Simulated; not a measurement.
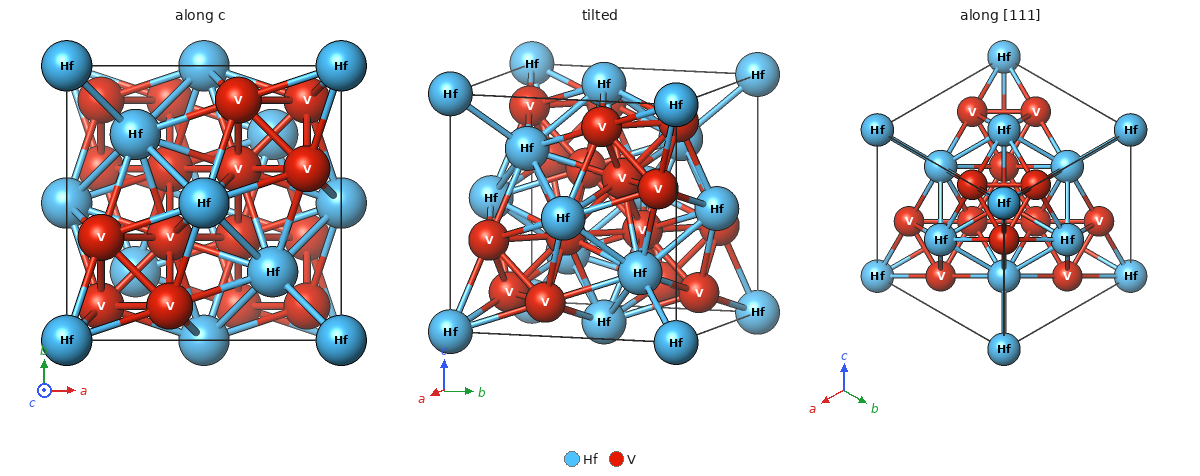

This ball-and-stick model is shown along the c axis, slightly off an axis and along [111]. The wireframe shows the conventional unit cell.

The composition is HfV₂.

Q: Structure type?

A: Cubic Laves phase (C15, MgCu₂ type).

Q: What does the coordination shell of V look like?

A: Six Hf and six V.

Q: Describe the bonded network.

A: The bonds build a three-dimensional framework.

Provenance: a structure as deposited in the Crystallography Open Database. The geometry comes from a coarse first relaxation with DFT PBEsol, scalar-relativistic, plane waves, PAW.

Cost: a run of the PBEsol cell relaxation behind this (6 atoms in its input) took 2 min of wall time on one thread of Arm Neoverse V1, with a peak memory of 0.52 GiB. The host was shared with other jobs. The program was a development build.
